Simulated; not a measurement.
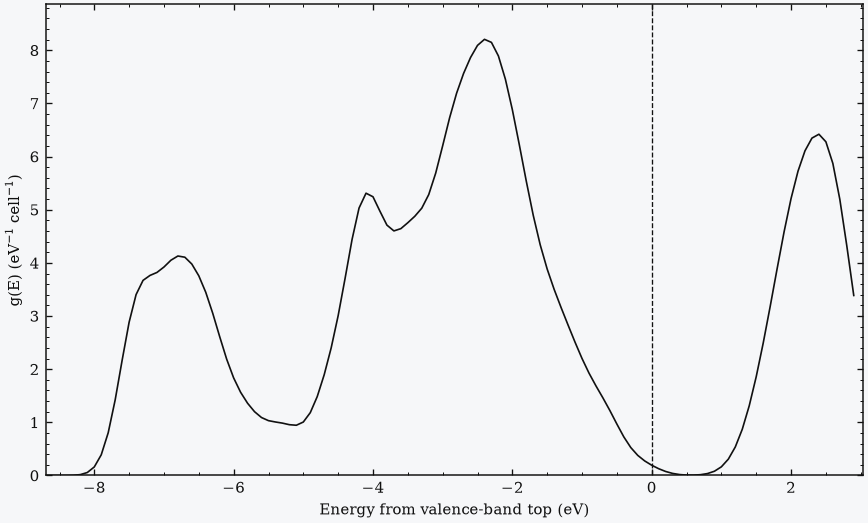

Density of states of GaSe, space group P6_3/mmc (No. 194), 8 atoms in the cell, relaxed with r2SCAN+rVV10 (a = 3.754 Å, c = 16.114 Å (hexagonal axes)). PBE, built-in PAW set soft_1, no spin polarisation, no spin-orbit coupling, 12×12×2 k mesh, 420 eV cutoff, Fermi-Dirac smearing of 0.02 eV. Energies are counted from the top of the valence band. The DOS curve is built from the levels of the k mesh with Gaussians 0.55 eV wide, which also blur the band edges; ripples of that width can come from the mesh.

There is a gap; over the k points computed it is 0.99 eV (direct to within 0.02 eV). Within the window shown, the tallest peak of the filled states lies 2.4 eV under the valence-band top, at about 8.2 states per eV and cell.

Spin-orbit coupling is left out, which matters for Se. LDA, GGA and most meta-GGA functionals understate gaps. The cell is at 3 GPa in this functional.

Cost: the PBE band structure behind this (8 atoms in its input) needed 6.1 s of wall time on 4 threads of AMD EPYC 9R45 (Zen 5). Command: `dft run input.yaml --threads 4 --pin off --max-ram 7372MiB --backend cpu --events-out ev --progress --plain --runs-dir out`. The host was shared, and the program was a development build.
